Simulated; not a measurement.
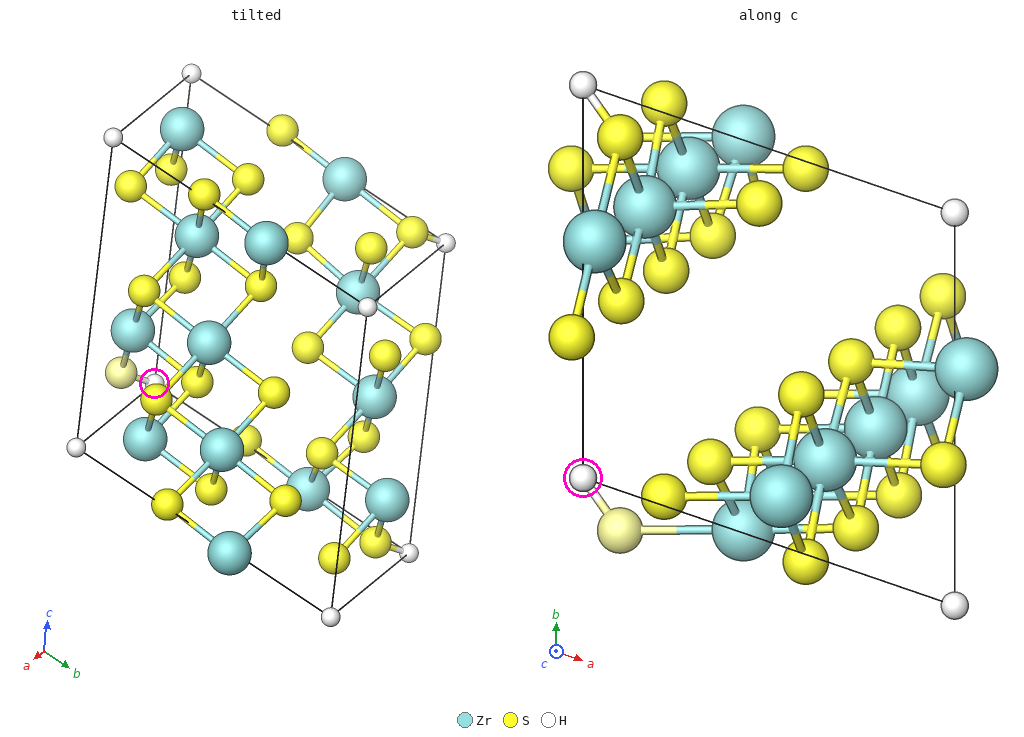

The image is a ball-and-stick drawing of a crystal, viewed slightly off an axis and along the c axis. The simulation cell is drawn as a box. The neighbours of the ringed atom that lie outside the box are added in fainter colours.

Edges and angles: a = 9.30 Å, b = 9.30 Å, c = 9.75 Å, α = 116.71°, β = 116.71°, γ = 93.27°.

Sticks mark H–S up to 1.66 Å, S–Zr up to 3.22 Å (cut-off distances).

The composition is Zr₈HS₁₆.

Q: What is the coordination of Zr?

A: Six S in a distorted octahedral arrangement at about 2.5 to 2.7 Å. Some metal-metal contacts may not be counted.

Q: What extended units do the bonds make?

A: The contacts within bonding distance build Zr8HS16 layers parallel to (1-10).

Provenance: a structure listed in the Materials Project, repeated into a supercell with a point defect put in. Later steps of the study changed the cell or its atoms. It went into a calculation with the program.

Run time: the PBE path search behind this (25 atoms in its input) took 11 min (wall time) on 4 threads of Arm Neoverse V2, with a peak memory of 3.2 GiB. The host was shared, so the time is rough. The program was a development build.
